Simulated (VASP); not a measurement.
**Run report: WS$_{2}$, optical-spectrum calculation (part 3 of 4)**

Continued. System: WS$_{2}$ (P-3m1, 12 atoms in the cell). Method: Kohn-Sham DFT of a periodic cell, PBE, VASP PAW PBE potentials, recommended, no spin polarisation (VASP 6.6.1); cutoff 520 eV, 7×7×1 k-mesh, Gaussian smearing of 0.02 eV. The structure derives from a Materials Project entry.

Geometry of the input (Å; fractional positions):
```
3.1831  0.0000  0.0000
-1.5916  2.7567  0.0000
0.0000  0.0000  35.1806
W  0.3333  0.6667  0.5923
W  0.3333  0.6667  0.2234
W  0.6667  0.3333  0.7766
W  0.6667  0.3333  0.4077
S  0.3333  0.6667  0.8211
S  0.3333  0.6667  0.4520
S  0.6667  0.3333  0.6366
S  0.6667  0.3333  0.2677
S  0.3333  0.6667  0.7323
S  0.3333  0.6667  0.3634
S  0.6667  0.3333  0.5480
S  0.6667  0.3333  0.1789
```

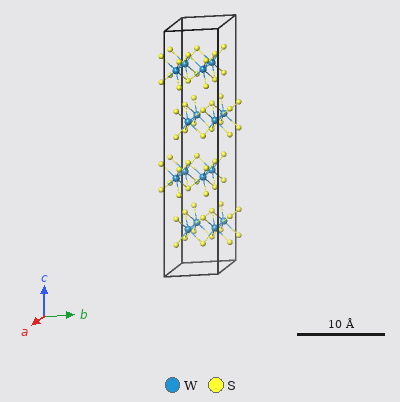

*The structure as given in the input (ball-and-stick view of the 2 × 2 repeat of the cell, with the vacuum cut short, seen slightly off an axis; bonded neighbours outside the cell are drawn too).*

**Parts of OUTCAR, continued**
```
 electrical conductivity sigma (Mega S m-1) (frequency dependency in vasprun.xml)
  --------------------------------------------------------------------------------------
       0.000       0.000       0.000
       0.000       0.000       0.000
       0.000       0.000       0.000

  frequency dependent IMAGINARY DIELECTRIC FUNCTION (independent particle, no local field effects) density-density
     E(ev)      X         Y         Z        XY        YZ        ZX
  --------------------------------------------------------------------------------------------------------------
     0.00000     0.00000     0.00000     0.00000     0.00000     0.00000     0.00000
     1.04947     0.00000     0.00000     0.00000     0.00000     0.00000     0.00000
     2.09893     0.00000     0.00000     0.00000     0.00000     0.00000     0.00000
     3.14840    26.12074    26.12074     0.34428     0.00000    -0.00000     0.00000
     4.19787     9.53968     9.53968     3.25523    -0.00000     0.00000     0.00000
     5.24733     8.13471     8.13471     0.90789    -0.00000     0.00000    -0.00000
     6.29680     8.59244     8.59244     8.79817     0.00000     0.00000     0.00000
     7.34627     4.97225     4.97225     4.30132     0.00000    -0.00000    -0.00000
     8.39573     3.00160     3.00160     4.75418     0.00000     0.00000     0.00000
     9.44520     2.53189     2.53189     8.25274     0.00000    -0.00000     0.00000
    10.49466     3.35195     3.35195     6.83465     0.00000     0.00000     0.00000
    11.54413     2.88999     2.88999     2.45577    -0.00000     0.00000     0.00000
    12.59360     2.40213     2.40213     1.54210     0.00000    -0.00000     0.00000
    13.64306     0.86935     0.86935     1.69839    -0.00000    -0.00000     0.00000
    14.69253     1.48025     1.48025     0.75299     0.00000    -0.00000     0.00000
    15.74200     0.57077     0.57077     0.37456     0.00000     0.00000     0.00000
    16.79146     0.13419     0.13419     0.13141     0.00000     0.00000     0.00000
    17.84093     0.09985     0.09985     0.10321     0.00000     0.00000    -0.00000
    18.89040     0.00006     0.00006     0.01118     0.00000     0.00000     0.00000
    19.93986     0.00155     0.00155     0.01720    -0.00000    -0.00000     0.00000
    20.98933     0.01057     0.01057     0.03026     0.00000     0.00000     0.00000
    22.03880     0.00195     0.00195     0.01552     0.00000     0.00000     0.00000
    23.08826     0.00799     0.00799     0.01026    -0.00000    -0.00000    -0.00000
    24.13773     0.00835     0.00835     0.01267     0.00000    -0.00000    -0.00000
    25.18719     0.03392     0.03392     0.01414     0.00000     0.00000     0.00000
    26.23666     0.00274     0.00274     0.00066     0.00000     0.00000    -0.00000
    27.28613     0.00001     0.00001     0.00000    -0.00000     0.00000     0.00000
    28.33559     0.00000     0.00000     0.00000     0.00000     0.00000     0.00000
    29.38506     0.00000     0.00000     0.00000     0.00000     0.00000     0.00000
    30.43453     0.00000     0.00000     0.00000     0.00000     0.00000     0.00000
    31.48399     0.00000     0.00000     0.00000     0.00000     0.00000     0.00000
    32.53346     0.00000     0.00000     0.00000     0.00000     0.00000     0.00000
    33.58293     0.00000     0.00000     0.00000     0.00000     0.00000     0.00000
    34.63239     0.00000     0.00000     0.00000     0.00000     0.00000     0.00000
    35.68186     0.00000     0.00000     0.00000     0.00000     0.00000     0.00000
    36.73133     0.00000     0.00000     0.00000     0.00000     0.00000     0.00000
    37.78079     0.00000     0.00000     0.00000     0.00000     0.00000     0.00000
    38.83026     0.00000     0.00000     0.00000     0.00000     0.00000     0.00000
    39.87972     0.00000     0.00000     0.00000     0.00000    -0.00000    -0.00000
    40.92919     1.77968     1.77968     0.65882    -0.00000    -0.00000     0.00000
    41.97866     0.80336     0.80336     0.71527     0.00000    -0.00000     0.00000
    43.02812     0.11218     0.11218     0.52024    -0.00000    -0.00000     0.00000
    44.07759     0.13034     0.13034     0.06953    -0.00000    -0.00000    -0.00000
    45.12706     0.08722     0.08722     0.02243    -0.00000     0.00000     0.00000
    46.17652     0.04554     0.04554     0.01546     0.00000     0.00000     0.00000
    47.22599     0.06614     0.06614     0.08938     0.00000    -0.00000     0.00000
    48.27546     0.05737     0.05737     0.03631     0.00000     0.00000     0.00000
    49.32492     0.02095     0.02095     0.02499    -0.00000    -0.00000     0.00000
    50.37439     0.10817     0.10817     0.07993     0.00000     0.00000     0.00000
    51.42386     0.00681     0.00681     0.02494     0.00000     0.00000     0.00000
    52.47332     0.00000     0.00000     0.00000     0.00000     0.00000     0.00000
    53.52279     0.00000     0.00000     0.00000     0.00000     0.00000     0.00000
    54.57226     0.00000     0.00000     0.00000     0.00000     0.00000     0.00000
    55.62172     0.00000     0.00000     0.00000     0.00000     0.00000     0.00000
    56.67119     0.00000     0.00000     0.00000     0.00000     0.00000     0.00000
    57.72065     0.00000     0.00000     0.00000     0.00000     0.00000     0.00000
    58.77012     0.00000     0.00000     0.00000     0.00000     0.00000     0.00000
    59.81959     0.00000     0.00000     0.00000     0.00000     0.00000     0.00000
    60.86905     0.00000     0.00000     0.00000     0.00000     0.00000     0.00000
    61.91852     0.00000     0.00000     0.00000     0.00000     0.00000     0.00000
    62.96799     0.00000     0.00000     0.00000     0.00000     0.00000     0.00000
    64.01745     0.00000     0.00000     0.00000     0.00000     0.00000     0.00000
    65.06692     0.00000     0.00000     0.00000     0.00000     0.00000     0.00000
    66.11639     0.00000     0.00000     0.00000     0.00000     0.00000     0.00000
    67.16585     0.00000     0.00000     0.00000     0.00000     0.00000     0.00000
    68.21532     0.00000     0.00000     0.00000     0.00000     0.00000     0.00000
    69.26479     0.00000     0.00000     0.00000     0.00000     0.00000     0.00000
    70.31425     0.00000     0.00000     0.00000     0.00000     0.00000     0.00000
    71.36372     0.00000     0.00000     0.00000     0.00000     0.00000     0.00000
    72.41318     0.00000     0.00000     0.00000     0.00000     0.00000     0.00000
    73.46265     0.00000     0.00000     0.00000     0.00000     0.00000     0.00000
    74.51212     0.00000     0.00000     0.00000    -0.00000     0.00000     0.00000
    75.56158     0.00000     0.00000     0.00000     0.00000     0.00000     0.00000
    76.61105     0.00000     0.00000     0.00000     0.00000     0.00000     0.00000
    77.66052     0.00000     0.00000     0.00000     0.00000     0.00000     0.00000
    78.70998     0.00000     0.00000     0.00000    -0.00000    -0.00000     0.00000
    79.75945     0.00000     0.00000     0.00000     0.00000     0.00000    -0.00000
    80.80892     0.00000     0.00000     0.00000     0.00000     0.00000     0.00000
    81.85838     0.00000     0.00000     0.00000     0.00000     0.00000    -0.00000
    82.90785     0.00001     0.00001     0.00001     0.00000     0.00000    -0.00000
    83.95732     0.00002     0.00002     0.00002     0.00000     0.00000     0.00000
    85.00678     0.00001     0.00001     0.00001    -0.00000    -0.00000     0.00000
    86.05625     0.00002     0.00002     0.00001     0.00000     0.00000    -0.00000
    87.10572     0.00000     0.00000     0.00000    -0.00000     0.00000    -0.00000
    88.15518     0.00000     0.00000     0.00000     0.00000     0.00000     0.00000
    89.20465     0.00000     0.00000     0.00000     0.00000     0.00000     0.00000
    90.25411     0.00000     0.00000     0.00000     0.00000     0.00000     0.00000
    91.30358     0.00000     0.00000     0.00000     0.00000     0.00000     0.00000
    92.35305     0.00000     0.00000     0.00000     0.00000     0.00000     0.00000
    93.40251     0.00000     0.00000     0.00000     0.00000     0.00000     0.00000
    94.45198     0.00000     0.00000     0.00000     0.00000     0.00000     0.00000
    95.50145     0.00000     0.00000     0.00000     0.00000     0.00000     0.00000
    96.55091     0.00000     0.00000     0.00000     0.00000     0.00000     0.00000
    97.60038     0.00000     0.00000     0.00000     0.00000     0.00000     0.00000
    98.64985     0.00000     0.00000     0.00000     0.00000     0.00000     0.00000
    99.69931     0.00000     0.00000     0.00000     0.00000     0.00000     0.00000
   100.74878     0.00000     0.00000     0.00000     0.00000     0.00000     0.00000
   101.79825     0.00000     0.00000     0.00000     0.00000     0.00000     0.00000
   102.84771     0.00000     0.00000     0.00000     0.00000     0.00000     0.00000
   103.89718     0.00000     0.00000     0.00000     0.00000     0.00000     0.00000

  frequency dependent      REAL DIELECTRIC FUNCTION (independent particle, no local field effects) density-density
     E(ev)        X           Y           Z          XY          YZ          ZX
  --------------------------------------------------------------------------------------------------------------
     0.00000    10.05131    10.05131     6.05779     0.00000     0.00000    -0.00000
     1.04947    10.91161    10.91161     6.23350     0.00000     0.00000    -0.00000
     2.09893    17.03113    17.03113     6.97008     0.00000     0.00000    -0.00000
     3.14840     4.68975     4.68975     7.88292    -0.00000     0.00000     0.00000
     4.19787     2.67425     2.67425     8.38857    -0.00000    -0.00000    -0.00000
     5.24733     1.72674     1.72674    11.33516     0.00000     0.00000     0.00000
     6.29680    -1.79479    -1.79479    -1.38485     0.00000    -0.00000    -0.00000
     7.34627    -1.44103    -1.44103     1.37338    -0.00000     0.00000     0.00000
     8.39573    -1.60945    -1.60945     4.11312     0.00000    -0.00000     0.00000
     9.44520    -1.30571    -1.30571    -1.84592    -0.00000     0.00000     0.00000
    10.49466    -0.37227    -0.37227    -1.10686    -0.00000    -0.00000     0.00000
    11.54413    -1.03368    -1.03368    -2.40032     0.00000     0.00000    -0.00000
    12.59360    -1.18502    -1.18502    -1.66363    -0.00000    -0.00000     0.00000
    13.64306    -1.43098    -1.43098    -1.21376    -0.00000    -0.00000    -0.00000
    14.69253    -1.27950    -1.27950    -1.56011    -0.00000     0.00000    -0.00000
    15.74200    -0.72128    -0.72128    -0.98578    -0.00000    -0.00000     0.00000
    16.79146    -0.55489    -0.55489    -0.51193    -0.00000     0.00000     0.00000
    17.84093    -0.29923    -0.29923    -0.34985    -0.00000     0.00000    -0.00000
    18.89040    -0.11278    -0.11278    -0.09454    -0.00000    -0.00000     0.00000
    19.93986     0.09327     0.09327     0.07764    -0.00000     0.00000     0.00000
    20.98933     0.23345     0.23345     0.20594    -0.00000     0.00000     0.00000
    22.03880     0.33743     0.33743     0.31605    -0.00000     0.00000     0.00000
    23.08826     0.41871     0.41871     0.39326    -0.00000    -0.00000     0.00000
    24.13773     0.48832     0.48832     0.47448    -0.00000    -0.00000     0.00000
    25.18719     0.54212     0.54212     0.51821    -0.00000     0.00000    -0.00000
    26.23666     0.58617     0.58617     0.56272    -0.00000     0.00000     0.00000
    27.28613     0.63483     0.63483     0.61387    -0.00000     0.00000     0.00000
    28.33559     0.67559     0.67559     0.65610    -0.00000     0.00000     0.00000
    29.38506     0.71179     0.71179     0.69321    -0.00000     0.00000     0.00000
    30.43453     0.74487     0.74487     0.72683    -0.00000     0.00000     0.00000
    31.48399     0.77587     0.77587     0.75801    -0.00000     0.00000     0.00000
    32.53346     0.80573     0.80573     0.78768    -0.00000     0.00000     0.00000
    33.58293     0.83548     0.83548     0.81680    -0.00000     0.00000     0.00000
    34.63239     0.86652     0.86652     0.84657    -0.00000     0.00000     0.00000
    35.68186     0.90091     0.90091     0.87875    -0.00000     0.00000     0.00000
    36.73133     0.94244     0.94244     0.91639    -0.00000     0.00000     0.00000
    37.78079     0.99942     0.99942     0.96607    -0.00000     0.00000     0.00000
    38.83026     1.09629     1.09629     1.04681    -0.00000     0.00000     0.00000
    39.87972     1.38500     1.38500     1.27820    -0.00000     0.00000     0.00000
    40.92919     1.17013     1.17013     1.12228     0.00000    -0.00000    -0.00000
    41.97866     0.28120     0.28120     0.60466    -0.00000    -0.00000    -0.00000
    43.02812     0.48484     0.48484     0.61412     0.00000    -0.00000     0.00000
    44.07759     0.62559     0.62559     0.52691    -0.00000     0.00000    -0.00000
    45.12706     0.71845     0.71845     0.64254    -0.00000     0.00000    -0.00000
    46.17652     0.74419     0.74419     0.70188    -0.00000    -0.00000     0.00000
    47.22599     0.77772     0.77772     0.76057    -0.00000     0.00000     0.00000
    48.27546     0.76018     0.76018     0.73073    -0.00000    -0.00000    -0.00000
    49.32492     0.78875     0.78875     0.78123    -0.00000    -0.00000    -0.00000
    50.37439     0.79763     0.79763     0.79244     0.00000    -0.00000     0.00000
    51.42386     0.77904     0.77904     0.77166    -0.00000     0.00000    -0.00000
    52.47332     0.80749     0.80749     0.80663    -0.00000     0.00000    -0.00000
    53.52279     0.82681     0.82681     0.82593    -0.00000    -0.00000    -0.00000
    54.57226     0.84036     0.84036     0.83950    -0.00000    -0.00000    -0.00000
    55.62172     0.85116     0.85116     0.85032    -0.00000    -0.00000    -0.00000
    56.67119     0.86023     0.86023     0.85941    -0.00000    -0.00000    -0.00000
    57.72065     0.86808     0.86808     0.86729    -0.00000    -0.00000    -0.00000
    58.77012     0.87502     0.87502     0.87424    -0.00000    -0.00000    -0.00000
    59.81959     0.88122     0.88122     0.88046    -0.00000    -0.00000    -0.00000
    60.86905     0.88683     0.88683     0.88608    -0.00000    -0.00000    -0.00000
    61.91852     0.89195     0.89195     0.89121    -0.00000    -0.00000    -0.00000
    62.96799     0.89663     0.89663     0.89591    -0.00000    -0.00000    -0.00000
    64.01745     0.90096     0.90096     0.90025    -0.00000    -0.00000    -0.00000
    65.06692     0.90496     0.90496     0.90427    -0.00000    -0.00000    -0.00000
    66.11639     0.90868     0.90868     0.90800    -0.00000    -0.00000     0.00000
    67.16585     0.91215     0.91215     0.91149    -0.00000    -0.00000     0.00000
    68.21532     0.91540     0.91540     0.91475    -0.00000    -0.00000     0.00000
    69.26479     0.91845     0.91845     0.91781    -0.00000    -0.00000     0.00000
    70.31425     0.92131     0.92131     0.92069    -0.00000    -0.00000     0.00000
    71.36372     0.92401     0.92401     0.92340    -0.00000    -0.00000     0.00000
    72.41318     0.92655     0.92655     0.92596    -0.00000    -0.00000     0.00000
    73.46265     0.92896     0.92896     0.92838    -0.00000    -0.00000     0.00000
    74.51212     0.93124     0.93124     0.93067    -0.00000    -0.00000     0.00000
    75.56158     0.93340     0.93340     0.93284    -0.00000    -0.00000     0.00000
    76.61105     0.93546     0.93546     0.93491    -0.00000    -0.00000     0.00000
    77.66052     0.93741     0.93741     0.93687    -0.00000    -0.00000     0.00000
    78.70998     0.93927     0.93927     0.93874    -0.00000    -0.00000     0.00000
    79.75945     0.94104     0.94104     0.94052    -0.00000    -0.00000     0.00000
    80.80892     0.94273     0.94273     0.94223    -0.00000    -0.00000     0.00000
    81.85838     0.94435     0.94435     0.94385    -0.00000    -0.00000     0.00000
    82.90785     0.94589     0.94589     0.94540    -0.00000    -0.00000     0.00000
    83.95732     0.94736     0.94736     0.94688    -0.00000    -0.00000     0.00000
    85.00678     0.94878     0.94878     0.94831    -0.00000    -0.00000     0.00000
    86.05625     0.95012     0.95012     0.94967    -0.00000    -0.00000     0.00000
    87.10572     0.95141     0.95141     0.95097    -0.00000    -0.00000     0.00000
    88.15518     0.95266     0.95266     0.95223    -0.00000    -0.00000     0.00000
    89.20465     0.95386     0.95386     0.95344    -0.00000    -0.00000     0.00000
    90.25411     0.95501     0.95501     0.95460    -0.00000    -0.00000     0.00000
    91.30358     0.95612     0.95612     0.95571    -0.00000    -0.00000     0.00000
    92.35305     0.95718     0.95718     0.95678    -0.00000    -0.00000     0.00000
    93.40251     0.95821     0.95821     0.95782    -0.00000    -0.00000     0.00000
    94.45198     0.95920     0.95920     0.95881    -0.00000    -0.00000     0.00000
    95.50145     0.96015     0.96015     0.95977    -0.00000    -0.00000     0.00000
    96.55091     0.96106     0.96106     0.96069    -0.00000    -0.00000     0.00000
    97.60038     0.96195     0.96195     0.96159    -0.00000    -0.00000     0.00000
    98.64985     0.96280     0.96280     0.96245    -0.00000    -0.00000     0.00000
    99.69931     0.96363     0.96363     0.96328    -0.00000    -0.00000     0.00000
   100.74878     0.96443     0.96443     0.96408    -0.00000    -0.00000     0.00000
   101.79825     0.96520     0.96520     0.96486    -0.00000    -0.00000     0.00000
   102.84771     0.96594     0.96594     0.96561    -0.00000    -0.00000     0.00000
   103.89718     0.96666     0.96666     0.96634    -0.00000    -0.00000     0.00000
```

Time and hardware: the VASP run behind this (12 atoms in its input) took 4.7 min of wall time on one MPI rank of Intel Xeon Platinum 8488C (Sapphire Rapids). The command was `mpirun -np 1 vasp_std > vasp.out`. The host was shared, so the time is rough.
